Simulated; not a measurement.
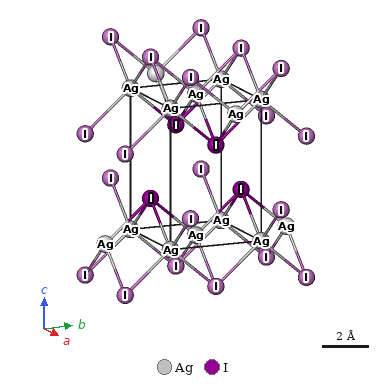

Ball-and-stick representation of a periodic structure, projected slightly off an axis. The conventional unit cell is drawn as a box. Neighbours across the faces are drawn wherever a bond reaches them, in fainter colours.

AgI, space group P4/nmm (No. 129), a = 4.395 Å, b = 4.395 Å, c = 6.431 Å, α = 90.00°, β = 90.00°, γ = 90.00°. It goes back to a structure listed in the Materials Project. Earlier steps of the study may have refined or changed the cell and positions. A calculation with the program used it as input.

This one geometry was computed with an electronic-structure code (DFT, plane waves, PAW) at six levels of theory: PBE, dielectric-dependent PBE0 (fraction 1/eps_inf of PBE), r2SCAN, HSE06, r2SCAN0 and LDA.

**Which level gives the highest pressure at this volume, and what does that say about its equilibrium volume?**

Highest: PBE (1.8 GPa), dielectric-dependent PBE0 (fraction 1/eps_inf of PBE) (1.5 GPa) and HSE06 (1.5 GPa), which points to the largest equilibrium volume. Lowest, with the smallest volume: LDA (-3.1 GPa). Levels within 0.5 GPa of each other can't be told apart.

**How does the band gap change with the level of theory?**

LDA: a gap of 1.10 eV, direct; PBE: a gap of 1.34 eV, direct; r2SCAN: a gap of 1.79 eV, direct; HSE06: a gap of 2.38 eV, direct; dielectric-dependent PBE0 (fraction 1/eps_inf of PBE): a gap of 2.54 eV, direct; r2SCAN0: a gap of 3.32 eV, direct.

**Collect the results in a table.**

| level | cutoff (eV) | k-mesh of the run's cell | gap (eV) | pressure (GPa) |
| --- | --- | --- | --- | --- |
| PBE | 420 | 6×6×4 | 1.34 | 1.8 |
| dielectric-dependent PBE0 (fraction 1/eps_inf of PBE) | 420 | 4×4×4 | 2.54 | 1.5 |
| r2SCAN | 500 | 6×6×4 | 1.79 | 1.1 |
| HSE06 | 420 | 4×4×4 | 2.38 | 1.5 |
| r2SCAN0 | 500 | 4×4×4 | 3.32 | 1.1 |
| LDA | 420 | 6×6×4 | 1.10 | -3.1 |

Gaps are taken on the k-mesh or band path of each run.

Run times: 6 timed runs behind this (inputs of 4 atoms) needed 5.8 s to 6.7 min of wall time each (median 81 s), on 2 threads of Arm Neoverse V1. Of these: LDA single point, 5.8 s; PBE band structure, 9.3 s; r2SCAN single point, 15 s; HSE06 single point, 2.4 min; r2SCAN0 single point, 6.7 min. Launch command: `dft run input.yaml --threads 2 --pin off --max-ram 2211MiB --backend cpu --events-out ev --progress --plain --runs-dir out`. The times give a sense of scale, and aren't a controlled comparison. The hosts were shared, and the program was a development build.
